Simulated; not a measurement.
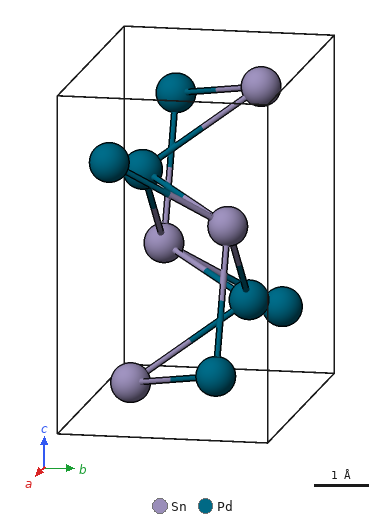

A ball-and-stick rendering, viewed slightly off an axis. Lines trace the edges of the conventional unit cell. Cell: a = 6.22 Å, b = 3.99 Å, c = 6.44 Å, α = 90.00°, β = 90.00°, γ = 90.00°.

The model was built from a structure as deposited in the Crystallography Open Database. Earlier steps of the study may have refined or changed the cell and positions. The program was used for an electronic-structure calculation on it.

> State composition, symmetry and coordination.

It has the composition SnPd. Space group: Pnma (No. 62). Lattice: primitive orthorhombic. Counting shared atoms by their share gives 4 Sn, 4 Pd, or 8 atoms. Each Sn atom is coordinated by six Pd at about 2.7 to 2.8 Å. Every Pd atom has six Sn at about 2.7 to 2.8 Å as neighbours. The bonds build a three-dimensional framework.

Level of theory and settings: DFT PBE, scalar-relativistic, plane waves, PAW, a basis cut at 420 eV, k-mesh 6×10×6, Gaussian smearing of 0.1 eV, no spin polarisation.

> Classify it as metallic or gapped, with the value.

No gap: in this calculation bands cross the Fermi level.

> What net charge does each kind of atom have (Bader)?

Sn +0.58 e; Pd -0.58 e.

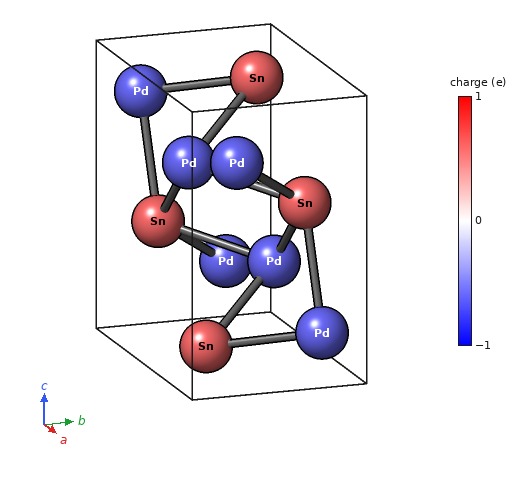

The atoms coloured by those charges. The run's cell of 8 atoms is drawn.

> Is this the optimised geometry for these settings?

Yes. All forces vanish to within 0.01 eV/Å. The pressure is 0.0 GPa, close to zero.

Time and hardware: a run of the PBE single point behind this (8 atoms in its input) needed 3.3 min of wall time on 2 threads of Arm Neoverse V1, with a peak memory of 1.7 GiB. Command: `dft run input.yaml --threads 2 --pin off --max-ram 5120MiB --backend cpu --events-out ev --progress --plain --runs-dir out`. The host was shared, and the program was a development build.
